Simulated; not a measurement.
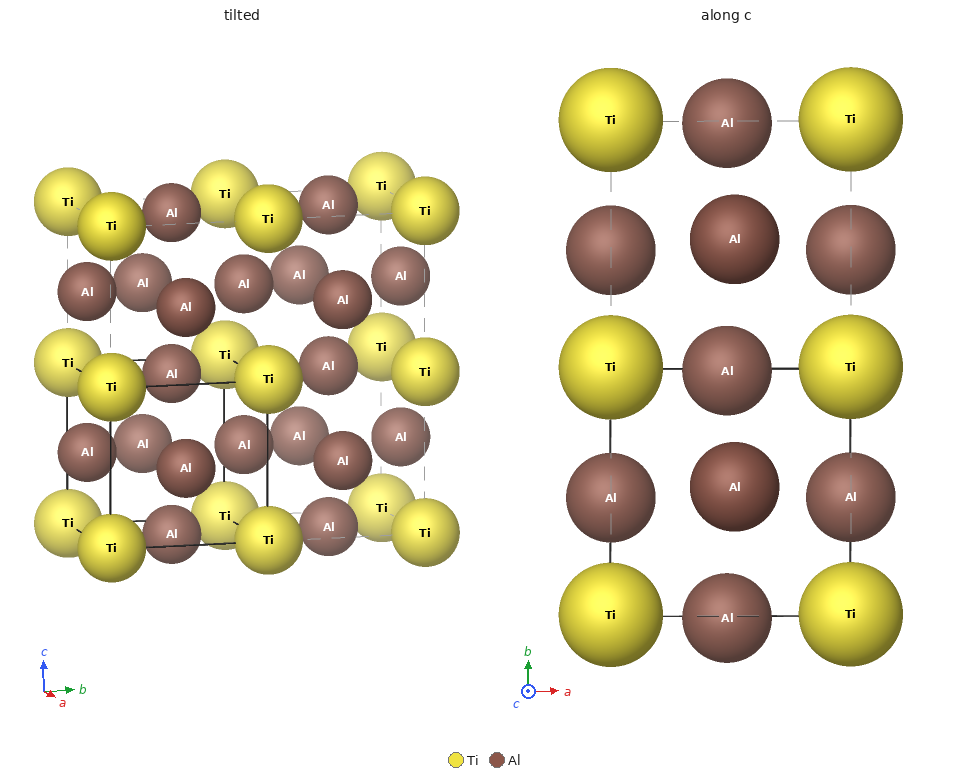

This spheres-only model is shown slightly off an axis and along the c axis. Shown are 1×2×2 repeats of the simulation cell, one of them outlined in solid lines.

The run was set up as follows:
```yaml
crystal:
  lattice:
    - [3.8173809831, 0.0043116817, -0.0043116817]
    - [0.0043116817, 3.9360511206, 0.006882868]
    - [-0.0043116817, 0.006882868, 3.9360511206]
  atoms:
    - { symbol: Ti, position: [0.0, 0.0061212473, 0.0061212473] }
    - { symbol: Al, position: [0.5158486005, 0.522405492, -0.0079138963] }
    - { symbol: Al, position: [0.4841513995, -0.0079138963, 0.522405492] }
    - { symbol: Al, position: [0.0, 0.479387157, 0.479387157] }
basis:
  ecutwfc: 420
kpoints:
  mp_grid: { grid: [10, 10, 10] }
hamiltonian:
  xc: pbe
scf:
  occupations: { method: gaussian, width: 0.1 }
output:
  forces: true
  stress: true
  eigenvalues: true
  populations: true
```
Run as:
```sh
dft run input.yaml --threads 1 --pin off --max-ram 1331MiB --backend cpu --events-out ev --progress --plain --runs-dir out
```

Level of theory: DFT PBE, scalar-relativistic, plane waves, PAW. Settings were plane-wave cutoff 420 eV, a 10×10×10 grid in reciprocal space, Gaussian smearing of 0.1 eV, no spin polarisation.

Is the electronic structure metallic or gapped?

Answer. No gap: in this calculation bands cross the Fermi level.

What is the pressure at this volume?

Answer. The computed pressure is 8.8 GPa (compressed: it would expand). The stress isn't hydrostatic: its largest component is 11.1 GPa in size.

The model was built from a structure listed in the Materials Project. The cell was then strained or its atoms displaced on purpose. The program was used for an electronic-structure calculation on it.

At this level of theory the cell isn't at rest (compressed, at 9 GPa and force components up to 0.8 eV/Å), so its distances can differ from those at equilibrium, the more so the softer the solid.

Time and hardware: the PBE single point behind this (4 atoms in its input) took 12 s of wall time on one thread (processor not recorded). The program was a development build.
